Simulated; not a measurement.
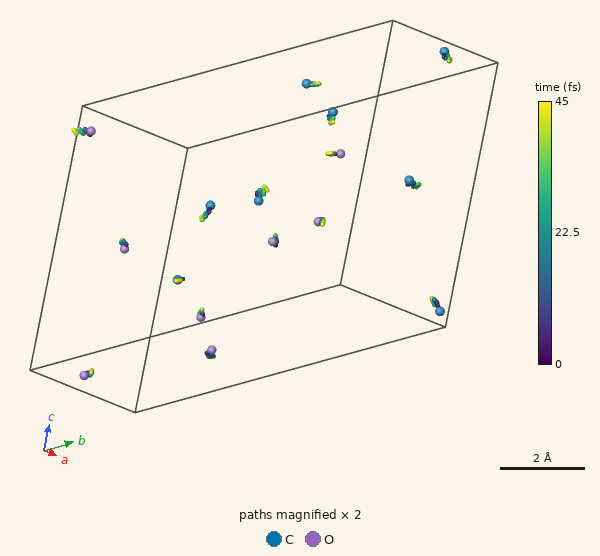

A Born-Oppenheimer molecular dynamics run of a 16-atom cell of CO (set up in P2_13), 45 fs long. Dots mark each atom's position at evenly spaced times, coloured by time; spheres stand at the starting positions. The excursions are magnified 2 times. Seen slightly off an axis in the reduced simulation cell.

Level of theory: DFT PBE+D3(BJ), scalar-relativistic, plane waves, PAW. Settings: plane-wave cutoff 420 eV; k-point mesh 2 × 2 × 2; Fermi-Dirac smearing 0.02 eV; Langevin thermostat (NVT); set temperature 200 K; time step 1 fs; friction 0.005 per fs.

How do the atoms move?

In the second half of the run the atoms are, in the root-mean-square, this far from where they began (common drift taken out): C 0.18 Å, O 0.13 Å. The heavy atoms stay within a fraction of a molecule's size of their starting places; so short a run doesn't tell a liquid from a solid. Over the second half the temperature averages 640 K (spread ±383 K). That is above the set 200 K, because the structure releases potential energy faster than the thermostat removes it. The potential energy in the second half lies on average 95.3 meV per atom below the first frame. The mean pressure there is −1.2 GPa.

The run took about 4 core-minutes on a shared host.
